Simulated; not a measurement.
Zr3N4

Input file:

```
crystal:
  lattice:
    - [-3.4360952116, 3.4360952116, 3.4360952116]
    - [3.4360952116, -3.4360952116, 3.4360952116]
    - [3.4360952116, 3.4360952116, -3.4360952116]
  atoms:
    - { symbol: Zr, position: [0.25, 0.625, 0.375] }
    - { symbol: Zr, position: [0.375, 0.25, 0.625] }
    - { symbol: Zr, position: [0.75, 0.875, 0.125] }
    - { symbol: Zr, position: [0.125, 0.75, 0.875] }
    - { symbol: Zr, position: [0.625, 0.375, 0.25] }
    - { symbol: Zr, position: [0.875, 0.125, 0.75] }
    - { symbol: "N", position: [0.1374208839, 0.1374208839, 0.1374208839] }
    - { symbol: "N", position: [0.8625791161, 0.5, 0.0] }
    - { symbol: "N", position: [0.5, 0.0, 0.3625791161] }
    - { symbol: "N", position: [0.0, 0.8625791161, 0.5] }
    - { symbol: "N", position: [0.3625791161, 0.5, 0.0] }
    - { symbol: "N", position: [0.6374208839, 0.6374208839, 0.6374208839] }
    - { symbol: "N", position: [0.0, 0.3625791161, 0.5] }
    - { symbol: "N", position: [0.5, 0.0, 0.8625791161] }
kpoints:
  mp_grid: { grid: [6, 6, 6] }
scf:
  occupations: { method: fermi_dirac, width: 0.02 }
hamiltonian:
  xc: pbe
  pseudopotentials: { kind: paw, frozen_core: stored }
output:
  forces: true
  stress: true
  populations: true
  efg: { quadrupole_moments_barn: { Zr: -0.176, "N": 0.02044 } }
  write_density: true
  write_potential: true
  elf: true
  volumetric_format: npy
relax:
  f_tol: 0.02
  max_steps: 60
```

Launched as:

```sh
dft run input.yaml --threads 4 --pin off --max-ram 8192MiB --backend cpu --events-out ev --progress --plain --runs-dir out
```

Below, planes, directions and counts refer to the conventional cell (a = 6.87 Å, b = 6.87 Å, c = 6.87 Å, α = 90.00°, β = 90.00°, γ = 90.00°).

The fields are those of the relaxed geometry.

Space group I-43d; computed pressure about −6 GPa in this cell.

Level of theory: DFT, PBE, plane-wave PAW, default files, scalar-relativistic, frozen cores.

The density is the valence pseudo-density of a PAW calculation; it isn't the true density close to the nuclei.

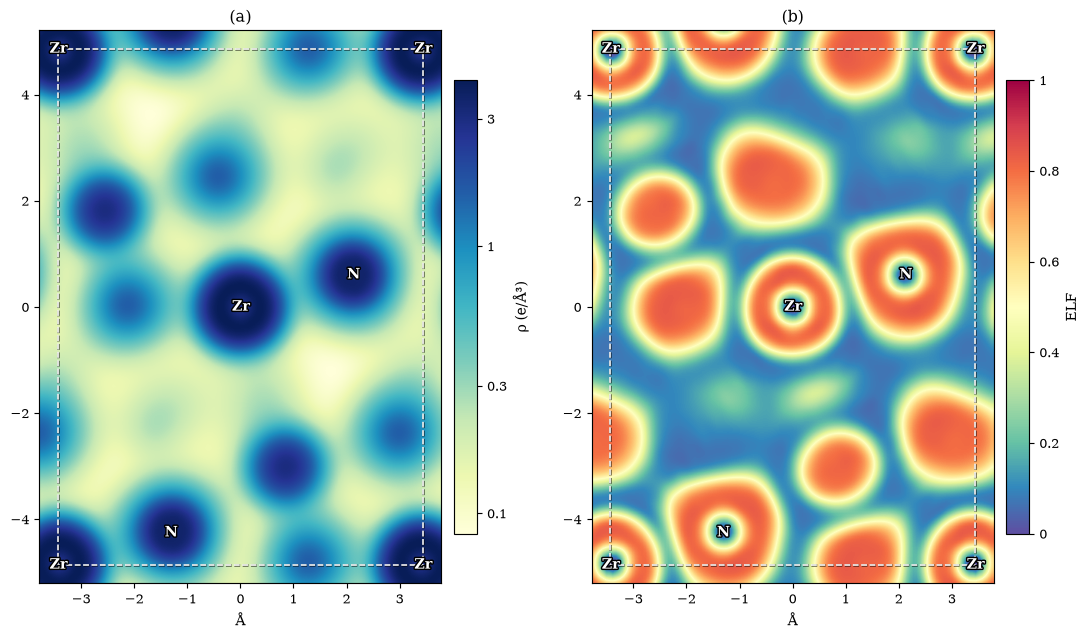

Figure 1. (a) valence charge density (pseudo); (b) electron localisation function on the (110) plane of the conventional cell.

Question: Read the bonding off the picture.

Answer: The plane passes through Zr and N nuclei.
Atoms just off the plane (Zr, 0.6 Å away and N, 0.6 Å away) can leave unmarked features too.
Zr–N (2.22 Å): ρ at the midpoint is about 0.57 e/Å³; the ELF peaks at about 0.80 in the valence shell of N, 0.7 Å from its nucleus, and drops to about 0.25 between the two atoms: no shared electron pair shows on this line.
Between the atoms the lowest density in this plane is 0.08 e/Å³.
The features right at Zr lie inside the PAW spheres, where the map follows smoothed inner orbitals and isn't to be read closely.

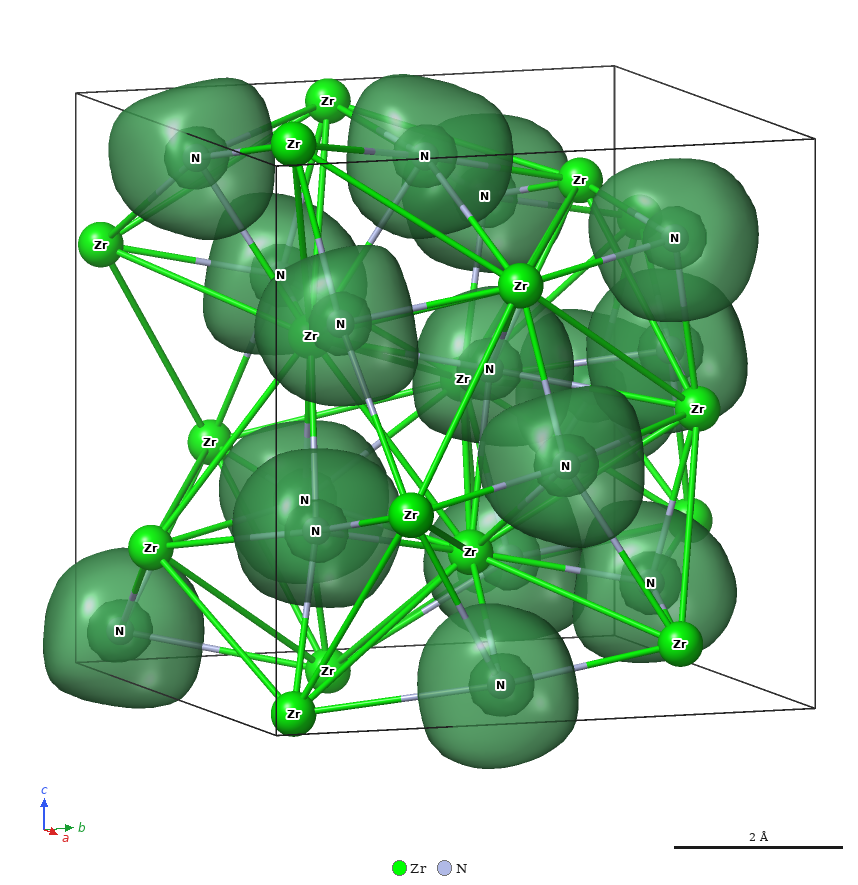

Figure 2. Isosurface of the electron localisation function at 0.6 (green), seen slightly off an axis. Core shells and regions of very low density are left out. Sticks mark near contacts.

Question: Identify the bonds, lone pairs and shells in this picture.

Answer: At this value the surface marks out 16 regions wrapped around N (the valence shell of each), counted in one cell of 28 atoms. Any copies at cell faces, edges or corners count once. Along the contacts the grid gives the following. Zr–Zr (3.21 Å): the ELF is about 0.15 at the midpoint: no localised pair shows between them.

Question: Metal or insulator at this level of theory?

Answer: It is gapped, with a Kohn–Sham gap of 0.78 eV on the k-point mesh (the band edges may lie off the mesh, which would make the gap smaller).

Timing: the run behind this (14 atoms in its input) took 8.7 s of wall time on 4 threads of Intel Xeon 6975P-C (Granite Rapids), with a peak memory of 0.68 GiB. The host was shared, and the program was a development build.
